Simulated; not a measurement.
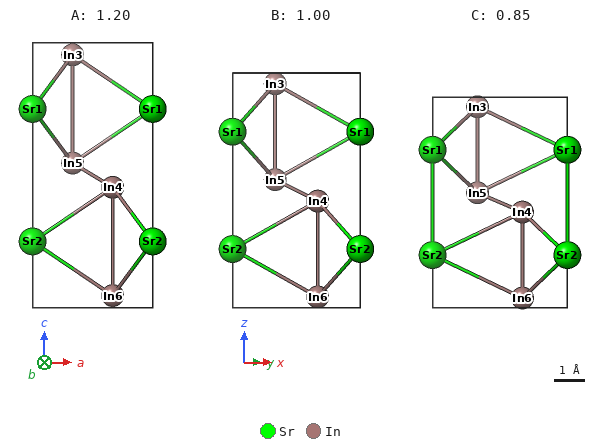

Solid SrIn$_{2}$ (P6_3/mmc): the ratio of the cell's length along z to its lengths across, counted as 1 for the reference, is changed at fixed volume (a c/a path), with the atoms kept at their fractional coordinates. x, y and z are the Cartesian axes of the input. A ball-and-stick model of the cell of the calculation, seen along the b axis.

Theory: DFT PBEsol, scalar-relativistic, plane waves, PAW. Settings: plane-wave cutoff 420 eV; k-point mesh 12 × 12 × 8; occupations gaussian; smearing width 0.15 eV; no spin polarisation. Energies (free energies at the smearing named) are counted from the relaxed crystal.

> Order these geometries by energy, lowest first.

Lowest first: B (the relative ratio 1.00, 0.0 meV/atom), A (the relative ratio 1.20, 89.5 meV/atom), C (the relative ratio 0.85, 94.0 meV/atom). Over the whole scan: the lowest computed point lies at the relative ratio 1.00 (0.0 meV/atom). At the ends of the scan the energy is 94.0 meV/atom (0.85) and 89.5 meV/atom (1.20). The distortion keeps the space group P6_3/mmc. At the relative ratio 1.20 the cell of the drawing goes a 4.997 → 4.702 Å, b 4.997 → 4.702 Å, c 7.951 → 8.978 Å.

Time and hardware: 6 of the runs behind this (PBEsol single point; inputs of 6 atoms) needed 30 to 44 s of wall time each (median 35 s), on one thread of Arm Neoverse V2. Launch command: `dft run input.yaml --threads 1 --pin off --max-ram 2560MiB --backend cpu --events-out ev --progress --plain --runs-dir out`. The hosts were shared with other jobs. The program was a development build.
